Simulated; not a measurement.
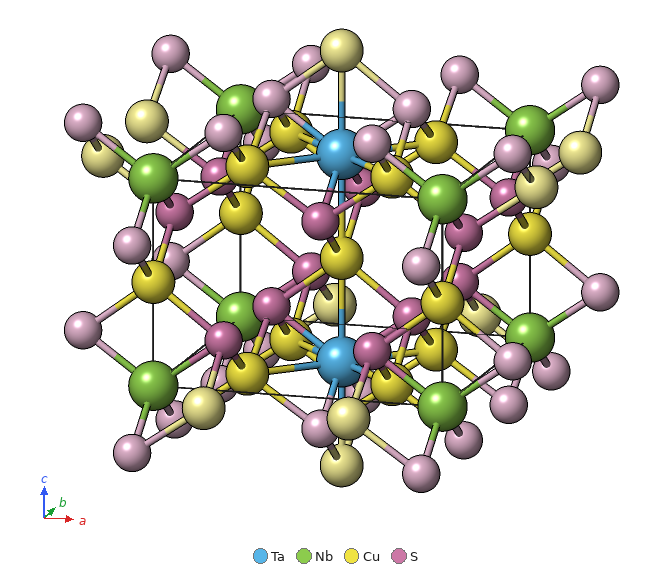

A ball-and-stick rendering, viewed slightly off an axis. The frame is the conventional unit cell; atoms at its boundary are shown with their periodic copies. Atoms outside the box are added where they are bonded to one inside, in fainter colours.

TaNbCu$_{6}$S$_{8}$, space group P-4m2 (No. 115), a = 7.763 Å, b = 7.763 Å, c = 5.489 Å, α = 90.00°, β = 90.00°, γ = 90.00°. It goes back to a structure listed in the Materials Project. Earlier steps of the study may have refined or changed the cell and positions. It was run through an electronic-structure code as a DFT input.

This one geometry was computed with an electronic-structure code (DFT, plane waves, PAW) at five levels of theory: HSE06, PBE with spin-orbit coupling, PBE, PBE0 and r2SCAN. It was relaxed beforehand with r2SCAN.

Which level gives the highest pressure at this volume, and what does that say about its equilibrium volume?

Answer. Highest: PBE with spin-orbit coupling (2.0 GPa) and PBE (2.0 GPa), which points to the largest equilibrium volume. Lowest, with the smallest volume: r2SCAN (0.0 GPa). Levels within 0.5 GPa of each other can't be told apart.

How does the band gap change with the level of theory?

Answer. PBE with spin-orbit coupling: a gap of 1.68 eV, indirect; PBE: a gap of 1.72 eV, indirect; r2SCAN: a gap of 1.87 eV, indirect; HSE06: a gap of 2.69 eV, indirect; PBE0: a gap of 3.41 eV, indirect.

Collect the results in a table.

Answer.
| level | cutoff (eV) | k-mesh of the run's cell | gap (eV) | pressure (GPa) |
| --- | --- | --- | --- | --- |
| HSE06 | 420 | 2×2×4 | 2.69 | 1.0 |
| PBE with spin-orbit coupling | 420 | 4×4×6 | 1.68 | 2.0 |
| PBE | 420 | 4×4×6 | 1.72 | 2.0 |
| PBE0 | 420 | 2×2×4 | 3.41 | 0.9 |
| r2SCAN | 500 | 4×4×6 | 1.87 | 0.0 |

Gaps are taken on the k-mesh, the band path or extra points of each run.

Timing: 5 timed runs behind this (inputs of 16 atoms) took 25 s to 3.7 min of wall time each (median 79 s), on one NVIDIA H100 GPU, with 2 threads of AMD EPYC 7R13 (Zen 3). Among them: PBE band structure, 25 s; r2SCAN single point, 27 s; HSE06 single point, 3.2 min; PBE0 single point, 3.7 min. Each time covers all that its run computed. The hosts were shared, so the times are rough. The program was a development build.
